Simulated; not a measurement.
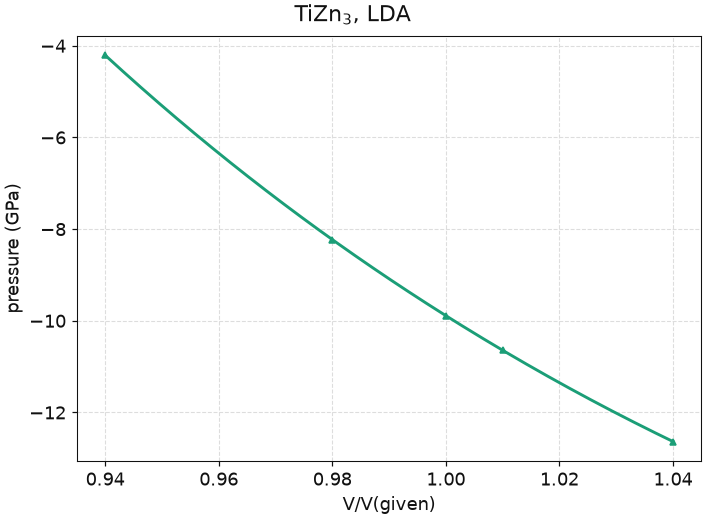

Plotted: pressure against V/V(given) for TiZn₃, space group Pm-3m (No. 221).

The given structure:
```
CELL_PARAMETERS angstrom
3.93220 0.00000 0.00000
0.00000 3.93220 0.00000
0.00000 0.00000 3.93220
ATOMIC_POSITIONS crystal
Ti 0.00000 0.00000 0.00000
Zn 0.00000 0.50000 0.50000
Zn 0.50000 0.00000 0.50000
Zn 0.50000 0.50000 0.00000
```

Calculation: periodic Kohn-Sham DFT of a crystal at fixed atoms, scaled to the stated factor times the given cell; pressure positive in compression. Level: LDA.

```tsv
setting	value
method	frozen-core PAW
relativity	scalar
k mesh	9×9×9
occupations	Fermi–Dirac
smearing width	0.05 eV
wave cutoff	420 eV
PAW set	soft_2
```

V(given) is 15.20 Å³/atom.

From this curve and the settings, what does the calculation give for the largest field gradient Vzz at the same points?

The largest field gradient Vzz falls from 4.252 1e21 V/m² at V/V(given) 0.94 to 3.915 1e21 V/m² at 1.04.

| V/V(given) | largest field gradient Vzz (1e21 V/m²) |
| --- | --- |
| 0.94 | 4.252 |
| 0.98 | 4.107 |
| 1.00 | 4.039 |
| 1.01 | 4.006 |
| 1.04 | 3.915 |

Note: PAW files made with PBE; no gap: field gradients move with the k mesh; the volumes run don't bracket the minimum of the energy, so any equilibrium value is extrapolated.

Run times: 5 timed runs behind this (inputs of 4 atoms) took 6.5 to 27 s of wall time each (median 7.2 s), on one thread of Arm Neoverse V1. Launch command: `dft run input.yaml --threads 1 --pin off --max-ram 4096MiB --backend cpu --events-out ev --progress --plain --runs-dir out`. The hosts were shared, and the program was a development build.
